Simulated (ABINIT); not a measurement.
Single-point calculation, with input and output: WO3

System: WO3 (4 atoms in the cell).
Method: Kohn-Sham DFT of a periodic cell, PBE, JTH PAW PBE v2.0, no spin polarisation (ABINIT 10.8.3).

The structure derives from a Materials Project entry.

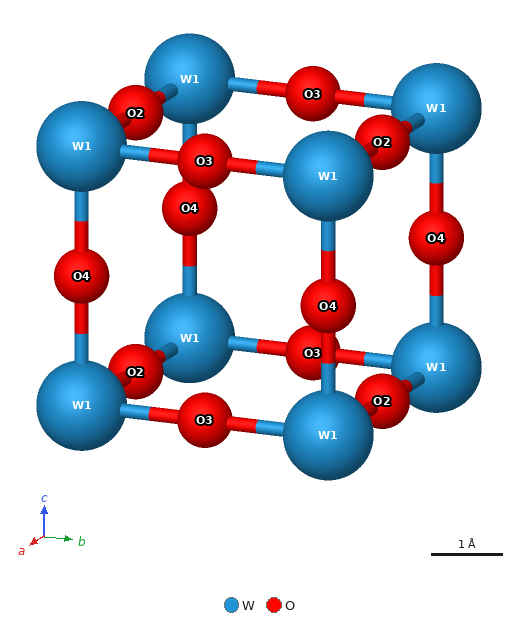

The input geometry (ball-and-stick view of the cell of the calculation, seen slightly off an axis; atoms are numbered from 1 in the order of the input).

Input file
```
# Pseudopotentials
pp_dirpath "./"
pseudos "W.GGA_PBE-JTH.xml, O.GGA_PBE-JTH.xml"

# Structure
acell 7.1926845517 7.1926845517 7.1926845517
rprim
     1.0000000000     0.0000000000     0.0000000000
     0.0000000000     1.0000000000     0.0000000000
     0.0000000000     0.0000000000     1.0000000000
ntypat 2
znucl 74 8
natom 4
typat 1 2 2 2
xred
     0.0000000000     0.0000000000     0.0000000000
     0.5000000000     0.0000000000     0.0000000000
     0.0000000000     0.5000000000     0.0000000000
     0.0000000000     0.0000000000     0.5000000000

# Plane-wave basis
ecut 23.0
pawecutdg 45.0
pawxcdev 0
pawovlp 30

# k points
kptopt 1
ngkpt 10 10 10
nshiftk 1
shiftk 0.0 0.0 0.0

# Exchange and correlation
ixc 11

# Bands and occupations
nband 20
occopt 7
tsmear 0.00367493

# SCF cycle
nstep 100
tolvrs 1.0e-9

# Output
iomode 3
prtwf 0
prtden 0
prteig 0
prtebands 0
enunit 1
```

Launched with:
```bash
abinit run.abi > log 2>&1
```

Log
```
.Version 10.8.3 of ABINIT
 Symmetries : space group Pm -3 m (#221); Bravais cP (primitive cubic)
================================================================================
 Values of the parameters that define the memory need of the present run
     intxc =       0    ionmov =       0      iscf =      17    lmnmax =      18
     lnmax =       6     mgfft =      32  mpssoang =       3    mqgrid =    3001
     natom =       4  nloc_mem =       2    nspden =       1   nspinor =       1
    nsppol =       1      nsym =      48    n1xccc =       1    ntypat =       2
    occopt =       7   xclevel =       2
       mpw =        1988          nfft =       32768          nkpt =          56
 PAW method is used; the additional fine FFT grid is defined by:
   mgfftf=        45    nfftf =     91125
================================================================================
================================================================================

--------------------------------------------------------------------------------
------------- Echo of variables that govern the present computation ------------
--------------------------------------------------------------------------------
 -outvars: echo values of preprocessed input variables --------
            acell      7.1926845517E+00  7.1926845517E+00  7.1926845517E+00 Bohr
              amu      1.83850000E+02  1.59994000E+01
             ecut      2.30000000E+01 Hartree
           enunit           1
                       outvar_i_n : Printing only first  50 k-points.
              ixc          11
                       outvar_i_n : Printing only first  50 k-points.
         kptrlatt       10    0    0      0   10    0      0    0   10
          kptrlen      7.19268455E+01
            natom           4
            nband          20
            ngfft          32      32      32
          ngfftdg          45      45      45
             nkpt          56
            nstep         100
             nsym          48
           ntypat           2
                       prtocc : prtvol=0, do not print more k-points.
           occopt           7
        pawecutdg      4.50000000E+01 Hartree
          pawovlp      3.0000000000E+01
         pawxcdev           0
           prtden           0
        prtebands           0
           prteig           0
            prtwf           0
          spgroup         221
           tolvrs      1.00000000E-09
           tsmear      3.67493000E-03 Hartree
            typat      1  2  2  2
           useylm           1
                       outvars : Printing only first  50 k-points.
           xangst      0.0000000000E+00  0.0000000000E+00  0.0000000000E+00
                       1.9031023737E+00  0.0000000000E+00  0.0000000000E+00
                       0.0000000000E+00  1.9031023737E+00  0.0000000000E+00
                       0.0000000000E+00  0.0000000000E+00  1.9031023737E+00
            xcart      0.0000000000E+00  0.0000000000E+00  0.0000000000E+00
                       3.5963422759E+00  0.0000000000E+00  0.0000000000E+00
                       0.0000000000E+00  3.5963422759E+00  0.0000000000E+00
                       0.0000000000E+00  0.0000000000E+00  3.5963422759E+00
             xred      0.0000000000E+00  0.0000000000E+00  0.0000000000E+00
                       5.0000000000E-01  0.0000000000E+00  0.0000000000E+00
                       0.0000000000E+00  5.0000000000E-01  0.0000000000E+00
                       0.0000000000E+00  0.0000000000E+00  5.0000000000E-01
            znucl       74.00000    8.00000

================================================================================

 chkinp: Checking input parameters for consistency.

================================================================================
== DATASET  1 ==================================================================

--- !DatasetInfo
iteration_state: {dtset: 1, }
dimensions: {natom: 4, nkpt: 56, mband: 20, nsppol: 1, nspinor: 1, nspden: 1, mpw: 1988, }
cutoff_energies: {ecut:  23.0, pawecutdg:  45.0, }
electrons: {nelect:   3.20000000E+01, charge:   0.00000000E+00, occopt:   7.00000000E+00, tsmear:   3.67493000E-03, }
meta: {optdriver: 0, ionmov: 0, optcell: 0, iscf: 17, paral_kgb: 0, }
...

 Exchange-correlation functional for the present dataset will be:
  GGA: Perdew-Burke-Ernzerhof functional - ixc=11
  J.P.Perdew, K.Burke, M.Ernzerhof, PRL 77, 3865 (1996)

 Real(R)+Recip(G) space primitive vectors, cartesian coordinates (Bohr,Bohr^-1):
 R(1)=  7.1926846  0.0000000  0.0000000  G(1)=  0.1390301  0.0000000  0.0000000
 R(2)=  0.0000000  7.1926846  0.0000000  G(2)=  0.0000000  0.1390301  0.0000000
 R(3)=  0.0000000  0.0000000  7.1926846  G(3)=  0.0000000  0.0000000  0.1390301
 Unit cell volume ucvol=  3.7211146E+02 bohr^3
 Angles (23,13,12)=  9.00000000E+01  9.00000000E+01  9.00000000E+01 degrees

 Coarse grid specifications (used for wave-functions):

 getcut: wavevector=  0.0000  0.0000  0.0000  ngfft=  32  32  32
         ecut(hartree)=     23.000   => boxcut(ratio)=   2.06077

 Fine grid specifications (used for densities):

 getcut: wavevector=  0.0000  0.0000  0.0000  ngfft=  45  45  45
         ecut(hartree)=     45.000   => boxcut(ratio)=   2.02577

--- Pseudopotential description ------------------------------------------------
- pspini: atom type   1  psp file is ./W.GGA_PBE-JTH.xml
 Pseudopotential format is: paw10
 basis_size (lnmax)=  6 (lmn_size= 18), orbitals=   0   0   1   1   2   2
 Spheres core radius: rc_sph= 2.41188978
 Shapefunction is BESSEL type: shapef(r,l)=aa(1,l)*jl(q(1,l)*r)+aa(2,l)*jl(q(2,l)*r)
 Radius for shape functions =  2.10354610
 Compensation charge density is not taken into account in XC energy/potential

- pspini: atom type   2  psp file is ./O.GGA_PBE-JTH.xml
 Pseudopotential format is: paw10
 basis_size (lnmax)=  4 (lmn_size=  8), orbitals=   0   0   1   1
 Spheres core radius: rc_sph= 1.41465230
 Shapefunction is SIN type: shapef(r)=[sin(pi*r/rshp)/(pi*r/rshp)]**2
 Radius for shape functions =  1.20231231
 Compensation charge density is not taken into account in XC energy/potential

   1.94714365E+03                                ecore*ucvol(ha*bohr**3)
--------------------------------------------------------------------------------

================================================================================

--- !BeginCycle
iteration_state: {dtset: 1, }
solver: {iscf: 17, nstep: 100, nline: 4, wfoptalg: 10, }
tolerances: {tolvrs: 1.00E-09, }
...

     iter   Etot(hartree)      deltaE(h)  residm     nres2
 ETOT  1  -111.96927754470    -1.120E+02 1.500E+01 1.102E+01
 ETOT  2  -117.94324782887    -5.974E+00 7.696E-02 1.366E+02
 ETOT  3  -117.74954696814     1.937E-01 1.827E-02 6.938E+01
 ETOT  4  -117.58677090849     1.628E-01 2.762E-02 1.269E+01
 ETOT  5  -117.56450772134     2.226E-02 4.047E-02 2.706E+00
 ETOT  6  -117.55970218399     4.806E-03 1.012E-01 4.542E-02
 ETOT  7  -117.56307877855    -3.377E-03 2.595E-03 1.249E+00
 ETOT  8  -117.56112773304     1.951E-03 3.787E-03 3.379E-01
 ETOT  9  -117.56047390363     6.538E-04 1.689E-03 1.375E-02
 ETOT 10  -117.56049495902    -2.106E-05 1.075E-03 1.212E-03
 ETOT 11  -117.56049048752     4.471E-06 1.979E-04 7.177E-05
 ETOT 12  -117.56049066016    -1.726E-07 1.149E-04 9.696E-06
 ETOT 13  -117.56049066975    -9.591E-09 6.639E-05 8.513E-06
 ETOT 14  -117.56049066427     5.484E-09 6.060E-05 4.627E-07
 ETOT 15  -117.56049066479    -5.204E-10 1.425E-04 1.034E-08
 ETOT 16  -117.56049066482    -2.505E-11 1.304E-04 3.701E-10

 At SCF step   16       nres2   =  3.70E-10 < tolvrs=  1.00E-09 =>converged.

 Cartesian components of stress tensor (hartree/bohr^3)
  sigma(1 1)= -1.66477612E-04  sigma(3 2)=  0.00000000E+00
  sigma(2 2)= -1.66477612E-04  sigma(3 1)=  0.00000000E+00
  sigma(3 3)= -1.66477612E-04  sigma(2 1)=  0.00000000E+00

--- !ResultsGS
iteration_state: {dtset: 1, }
comment   : Summary of ground state results
lattice_vectors:
- [  7.1926846,   0.0000000,   0.0000000, ]
- [  0.0000000,   7.1926846,   0.0000000, ]
- [  0.0000000,   0.0000000,   7.1926846, ]
lattice_lengths: [   7.19268,    7.19268,    7.19268, ]
lattice_angles: [ 90.000,  90.000,  90.000, ] # degrees, (23, 13, 12)
lattice_volume:   3.7211146E+02
convergence: {deltae: -2.505E-11, res2:  3.701E-10, residm:  1.304E-04, diffor: null, }
etotal    :  -1.17560491E+02
entropy   :   0.00000000E+00
fermie    :   6.31544241E-02
cartesian_stress_tensor: # hartree/bohr^3
- [ -1.66477612E-04,   0.00000000E+00,   0.00000000E+00, ]
- [  0.00000000E+00,  -1.66477612E-04,   0.00000000E+00, ]
- [  0.00000000E+00,   0.00000000E+00,  -1.66477612E-04, ]
pressure_GPa:   4.8979E+00
xred      :
- [  0.0000E+00,   0.0000E+00,   0.0000E+00,  W]
- [  5.0000E-01,   0.0000E+00,   0.0000E+00,  O]
- [  0.0000E+00,   5.0000E-01,   0.0000E+00,  O]
- [  0.0000E+00,   0.0000E+00,   5.0000E-01,  O]
cartesian_forces: # hartree/bohr
- [ -0.00000000E+00,  -0.00000000E+00,  -0.00000000E+00, ]
- [ -0.00000000E+00,  -0.00000000E+00,  -0.00000000E+00, ]
- [ -0.00000000E+00,  -0.00000000E+00,  -0.00000000E+00, ]
- [ -0.00000000E+00,  -0.00000000E+00,  -0.00000000E+00, ]
force_length_stats: {min:   0.00000000E+00, max:   0.00000000E+00, mean:   0.00000000E+00, }
...

 Integrated electronic density in atomic spheres:
 ------------------------------------------------
 Atom  Sphere_radius  Integrated_density
    1        2.41189         11.90580672
    2        1.41465          4.61783266
    3        1.41465          4.61783266
    4        1.41465          4.61783266

================================================================================

 ----iterations are completed or convergence reached----

 Mean square residual over all n,k,spin=   12.751E-08; max=  13.038E-05
 reduced coordinates (array xred) for    4 atoms
       0.000000000000      0.000000000000      0.000000000000
       0.500000000000      0.000000000000      0.000000000000
       0.000000000000      0.500000000000      0.000000000000
       0.000000000000      0.000000000000      0.500000000000
 rms dE/dt=  0.0000E+00; max dE/dt=  0.0000E+00; dE/dt below (all hartree)
    1       0.000000000000      0.000000000000      0.000000000000
    2       0.000000000000      0.000000000000      0.000000000000
    3       0.000000000000      0.000000000000      0.000000000000
    4       0.000000000000      0.000000000000      0.000000000000

 cartesian coordinates (angstrom) at end:
    1      0.00000000000000     0.00000000000000     0.00000000000000
    2      1.90310237369576     0.00000000000000     0.00000000000000
    3      0.00000000000000     1.90310237369576     0.00000000000000
    4      0.00000000000000     0.00000000000000     1.90310237369576

 cartesian forces (hartree/bohr) at end:
    1     -0.00000000000000    -0.00000000000000    -0.00000000000000
    2     -0.00000000000000    -0.00000000000000    -0.00000000000000
    3     -0.00000000000000    -0.00000000000000    -0.00000000000000
    4     -0.00000000000000    -0.00000000000000    -0.00000000000000
 frms,max,avg= 0.0000000E+00 0.0000000E+00   0.000E+00  0.000E+00  0.000E+00 h/b

 cartesian forces (eV/Angstrom) at end:
    1     -0.00000000000000    -0.00000000000000    -0.00000000000000
    2     -0.00000000000000    -0.00000000000000    -0.00000000000000
    3     -0.00000000000000    -0.00000000000000    -0.00000000000000
    4     -0.00000000000000    -0.00000000000000    -0.00000000000000
 frms,max,avg= 0.0000000E+00 0.0000000E+00   0.000E+00  0.000E+00  0.000E+00 e/A
 length scales=  7.192684551700  7.192684551700  7.192684551700 bohr
              =  3.806204747392  3.806204747392  3.806204747392 angstroms
 Fermi (or HOMO) energy (eV) =   1.71852   Average Vxc (eV)=  -9.56080
 Eigenvalues (   eV  ) for nkpt=  56  k points:
 kpt#   1, nband= 20, wtk=  0.00100, kpt=  0.0000  0.0000  0.0000 (reduced coord)
 -73.50942  -37.64783  -37.64783  -37.64783  -17.04143  -16.24682  -16.24682   -1.68684
  -1.68684   -1.68684    0.22898    0.22898    0.22898    0.37515    0.37515    0.37515
   2.02055    2.02055    2.02055    6.99336
 prteigrs : prtvol=0 or 1, do not print more k-points.

--- !EnergyTerms
iteration_state     : {dtset: 1, }
comment             : Components of total free energy in Hartree
kinetic             :  2.92166237983059E+01
hartree             :  3.90332961261334E+01
xc                  : -1.64401856622943E+01
Ewald energy        : -7.20671787295565E+01
psp_core            :  5.23268931888490E+00
local_psp           : -1.09559710957932E+02
PAW spherical_terms :  7.02396253100412E+00
internal            : -1.17560503575455E+02
'-kT*entropy'       : -4.66424924875045E-09
total_energy        : -1.17560503580119E+02
total_energy_eV     : -3.19898427019065E+03
...

--- !EnergyTermsDC
iteration_state     : {dtset: 1, }
comment             : '"Double-counting" decomposition of free energy'
band_energy         : -1.83907511507792E+01
Ewald energy        : -7.20671787295565E+01
psp_core            :  5.23268931888490E+00
xc_dc               : -3.98234858780600E+01
PAW spherical_terms :  7.48823577935896E+00
internal            : -1.17560490660152E+02
'-kT*entropy'       : -4.66424924875045E-09
total_energy_dc     : -1.17560490664816E+02
total_energy_dc_eV  : -3.19898391874735E+03
...

--- !EnergyTermsWithPAWCore
iteration_state     : {dtset: 1, }
comment             : 'Components of total free energy, including PAW core contributions'
Total energy        : -1.63687961395345E+04
Total energy DC     : -1.63687961266192E+04
Total energy (eV)   : -4.45417634134595E+05
Total energy DC (eV): -4.45417633783152E+05
...

 Cartesian components of stress tensor (hartree/bohr^3)
  sigma(1 1)= -1.66477612E-04  sigma(3 2)=  0.00000000E+00
  sigma(2 2)= -1.66477612E-04  sigma(3 1)=  0.00000000E+00
  sigma(3 3)= -1.66477612E-04  sigma(2 1)=  0.00000000E+00

-Cartesian components of stress tensor (GPa)         [Pressure=  4.8979E+00 GPa]
- sigma(1 1)= -4.89794046E+00  sigma(3 2)=  0.00000000E+00
- sigma(2 2)= -4.89794046E+00  sigma(3 1)=  0.00000000E+00
- sigma(3 3)= -4.89794046E+00  sigma(2 1)=  0.00000000E+00

== END DATASET(S) ==============================================================
================================================================================

 -outvars: echo values of variables after computation  --------
            acell      7.1926845517E+00  7.1926845517E+00  7.1926845517E+00 Bohr
           etotal     -1.1756049066E+02
            fcart     -0.0000000000E+00 -0.0000000000E+00 -0.0000000000E+00
                      -0.0000000000E+00 -0.0000000000E+00 -0.0000000000E+00
                      -0.0000000000E+00 -0.0000000000E+00 -0.0000000000E+00
                      -0.0000000000E+00 -0.0000000000E+00 -0.0000000000E+00
           strten     -1.6647761233E-04 -1.6647761233E-04 -1.6647761233E-04
                       0.0000000000E+00  0.0000000000E+00  0.0000000000E+00
           xangst      0.0000000000E+00  0.0000000000E+00  0.0000000000E+00
                       1.9031023737E+00  0.0000000000E+00  0.0000000000E+00
                       0.0000000000E+00  1.9031023737E+00  0.0000000000E+00
                       0.0000000000E+00  0.0000000000E+00  1.9031023737E+00
             xred      0.0000000000E+00  0.0000000000E+00  0.0000000000E+00
                       5.0000000000E-01  0.0000000000E+00  0.0000000000E+00
                       0.0000000000E+00  5.0000000000E-01  0.0000000000E+00
                       0.0000000000E+00  0.0000000000E+00  5.0000000000E-01
 Calculation completed.
```

Summary

| quantity | value |
| --- | --- |
| outcome | converged |
| space group (tolerance 0.01 Å) | Pm-3m (221) |
| electrons treated | 32 |
| free energy | −3198.9839 eV |
| Fermi energy | 1.719 eV |
| gap on the k-point mesh | 0.62 eV |
| pressure | 4.90 GPa |
| largest force (length of the vector) | under 0.001 eV/Å |
| hardware | 1 thread of Arm Neoverse V2, 24 GiB of memory available, shared host |
| wall time | 72 s |
| peak memory | 0.17 GiB |

Notes

Spin–orbit coupling is left out, which matters for W.
